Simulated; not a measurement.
```cif
data_structure
_symmetry_space_group_name_H-M 'P 1'
_symmetry_Int_Tables_number 1
_cell_length_a 5.8230
_cell_length_b 5.8230
_cell_length_c 5.8230
_cell_angle_alpha 90.000
_cell_angle_beta 90.000
_cell_angle_gamma 90.000
_cell_volume 197.44
loop_
_atom_site_label
_atom_site_type_symbol
_atom_site_fract_x
_atom_site_fract_y
_atom_site_fract_z
_atom_site_occupancy
K1 K 0.00000 0.00000 0.00000 1
K2 K 0.50000 0.50000 0.00000 1
K3 K 0.50000 0.00000 0.50000 1
K4 K 0.00000 0.50000 0.50000 1
I1 I 0.50000 0.00000 0.00000 1
I2 I 0.00000 0.50000 0.00000 1
I3 I 0.00000 0.00000 0.50000 1
I4 I 0.50000 0.50000 0.50000 1
```

Space group Fm-3m; computed pressure about 30 GPa in this cell.

The calculation used DFT PBE, scalar-relativistic, plane waves, PAW.

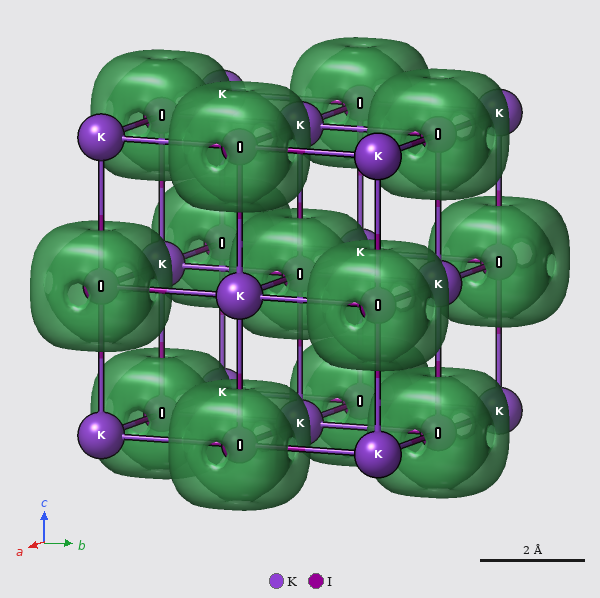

KI. Isosurface of the ELF at 0.7 (green), seen slightly off an axis. Only the valence region is drawn (cores and ρ < 0.01 e/Å³ removed). Sticks mark near contacts.

In a PAW calculation such maps are meaningful between the atoms, not at the nuclei.

Identify the bonds, lone pairs and shells in this picture.

Answer. At this value the surface marks out four regions wrapped around I (the valence shell of each), counted in one cell of 8 atoms. Any copies at cell faces, edges or corners count once. Along the contacts the grid gives the following. K–I (2.91 Å): the ELF is about 0.25 at the midpoint and 0.10 at its lowest between the atoms; an ionic contact with no shared pair.

Does the calculation make it a metal, or give it a gap?

Answer. It is gapped, with a Kohn–Sham gap of 3.0 eV at the computed k-points, an upper bound to the gap of this method.

Cost: the PBE cell relaxation behind this (2 atoms in its input) needed 28 s on one thread of Arm Neoverse N1, with a peak memory of 0.34 GiB. The command was `dft run input.yaml --threads 1 --pin off --max-ram 1228MiB --backend cpu --events-out ev --progress --plain --runs-dir out`. The host was shared, and the program was a development build.
